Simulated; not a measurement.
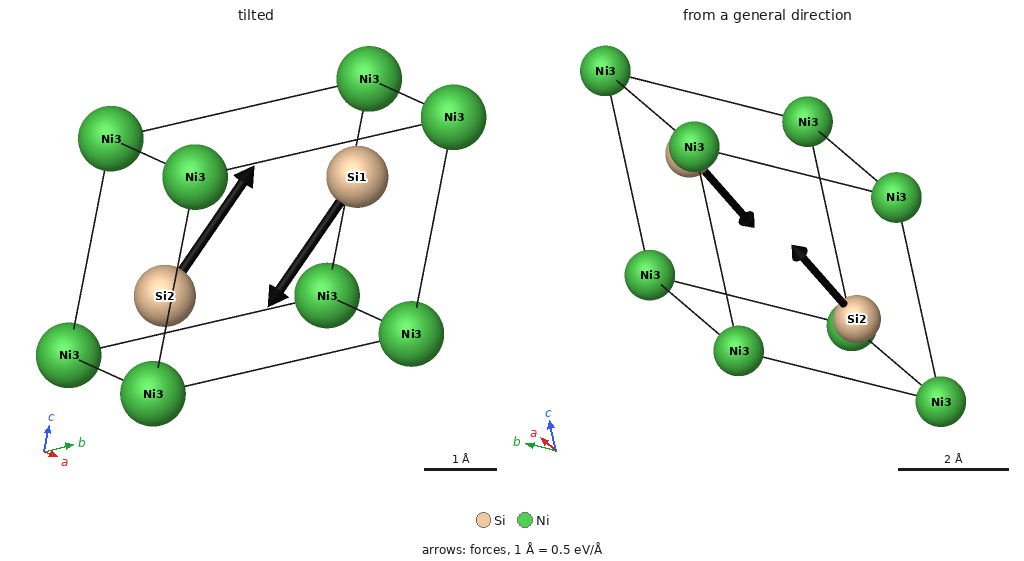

Crystal structure, spheres-only style, seen slightly off an axis and from a general direction. The lines enclose the cell (the run's own, in a reduced setting); boundary atoms appear with their images. The arrows are the computed forces on the atoms.

System: Si₂Ni. Method used: DFT PBEsol, scalar-relativistic, plane waves, PAW. It ran with a 420 eV plane-wave basis, k-points about 0.13 Å⁻¹ apart, Gaussian smearing of 0.15 eV, no spin polarisation (a spin-restricted run, not always the ground state).

Question: Would an optimiser stop at this geometry?

Answer: No. The atoms still feel forces of up to about 0.91 eV/Å, far above a usual threshold of 0.01 to 0.03 eV/Å.

Question: Which atom is furthest from force balance?

Answer: Si1 and Si2, about 0.91 eV/Å.

The structure comes from a structure as deposited in the Crystallography Open Database. The cell was then strained or its atoms displaced on purpose. An electronic-structure calculation with the program was run on it.

Cost: the PBEsol single point behind this (3 atoms in its input) took 21 s of wall time on one thread of Intel Xeon Platinum 8259CL (Skylake/Cascade Lake), with a peak memory of 0.66 GiB. The host was shared with other jobs. The program was a development build.
